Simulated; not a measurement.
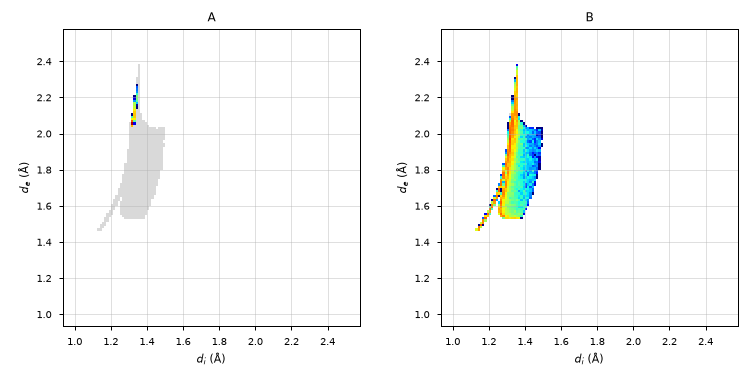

Fingerprint plots of the Hirshfeld surface computed for one C2 unit (covalently bonded non-metal atoms) in CeC2 in space group I4/mmm, each panel colouring one kind of contact over the whole plot in grey. The kinds are C···C, C···Ce, in shuffled order.

The surface is where the fragment's share of the procrystal density (the sum of the densities of spherically averaged neutral Hartree-Fock atoms) equals one half. d_i and d_e are the distances from the surface to the nearest nucleus inside and outside. From Rb on the atoms have core potentials, so only their outer electrons count.

Source of the atomic positions: a calculation's input that goes back to an entry of the Crystallography Open Database (an earlier step may have relaxed or displaced it).

```yaml
crystal:
  lattice:
    - [3.87500, 0.00000, 0.00000]
    - [0.00000, 3.87500, 0.00000]
    - [0.00000, 0.00000, 6.47700]
  atoms:
    - { symbol: Ce, position: [0.00000, 0.00000, 0.00000] }
    - { symbol: C, position: [0.00000, 0.00000, 0.40110] }
    - { symbol: C, position: [0.50000, 0.50000, 0.09890] }
    - { symbol: Ce, position: [0.50000, 0.50000, 0.50000] }
    - { symbol: C, position: [0.50000, 0.50000, 0.90110] }
    - { symbol: C, position: [0.00000, 0.00000, 0.59890] }
```

Question: Which panel shows which contact, and what share of the surface does each take?

Answer: A: C···C, 4 % of the area, smallest d_i + d_e about 3.4 Å. B: C···Ce, 96 % of the area, smallest d_i + d_e about 2.6 Å.

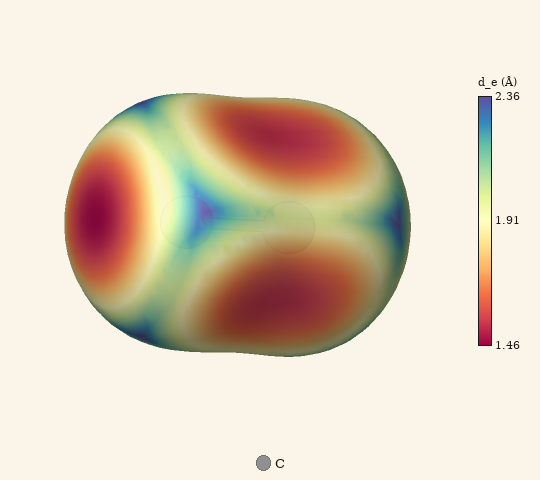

Hirshfeld surface computed for one C2 unit (covalently bonded non-metal atoms) in CeC2 (I4/mmm, No. 139), coloured by d_e.

The calculation behind this (3 atoms in its input) lasted 3.6 s of wall time on one thread (processor not recorded). The program was a development build.
